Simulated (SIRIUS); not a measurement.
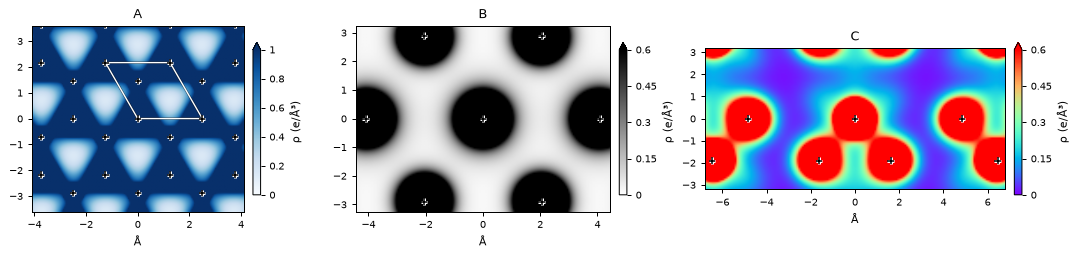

The total electron density of 3 systems, each on a plane through atoms (crosses mark nuclei in the plane).

These are results of Kohn-Sham DFT of a periodic cell, PBEsol, all-electron FP-LAPW (SIRIUS 7.12.0), not measurements.

System 1: RbAu, the (11̄0) plane of the conventional cell. Space group Pm-3m.

```cif
data_structure
_symmetry_space_group_name_H-M 'P 1'
_symmetry_Int_Tables_number 1
_cell_length_a 4.0980
_cell_length_b 4.0980
_cell_length_c 4.0980
_cell_angle_alpha 90.000
_cell_angle_beta 90.000
_cell_angle_gamma 90.000
_cell_volume 68.82
loop_
_atom_site_label
_atom_site_type_symbol
_atom_site_fract_x
_atom_site_fract_y
_atom_site_fract_z
_atom_site_occupancy
Au1 Au 0.00000 0.00000 0.00000 1
Rb1 Rb 0.50000 0.50000 0.50000 1
```

System 2: MoSe$_{2}$, the (110) plane of the conventional cell. Space group P6₃/mmc; not relaxed (largest force 0.8 eV/Å).

```
Mo Se
1.0
     3.28800    0.00000    0.00000
    -1.64400    2.84749    0.00000
     0.00000    0.00000   12.90000
Mo Se
2 4
Direct
  0.66667 0.33333 0.75000
  0.33333 0.66667 0.25000
  0.66667 0.33333 0.37500
  0.33333 0.66667 0.87500
  0.66667 0.33333 0.12500
  0.33333 0.66667 0.62500
```

System 3: BN, the (001) plane of the conventional cell. Space group R3m; a structure from a database of computed crystals, not necessarily the ambient phase.

Q: Which map belongs to which system?

A: Panel A is system 3, BN: the plane holds N and B. B–N (1.44 Å): ρ at the midpoint is about 1.8 e/Å³. Panel B is system 1, RbAu: the plane holds Au and Rb. Rb–Au (3.55 Å): the density is about 0.07 e/Å³ at the midpoint. Panel C is system 2, MoSe$_{2}$: the plane holds Mo and Se. Mo–Se (2.49 Å): ρ is about 0.56 e/Å³ halfway.

Time and hardware: 3 timed runs behind this (PBEsol single point; inputs of 2 to 6 atoms) took 2.9 to 16 min of wall time each, on one thread of Arm Neoverse V1 or Intel Xeon at 2.5 GHz (Skylake/Cascade Lake). The hosts were shared with other jobs.
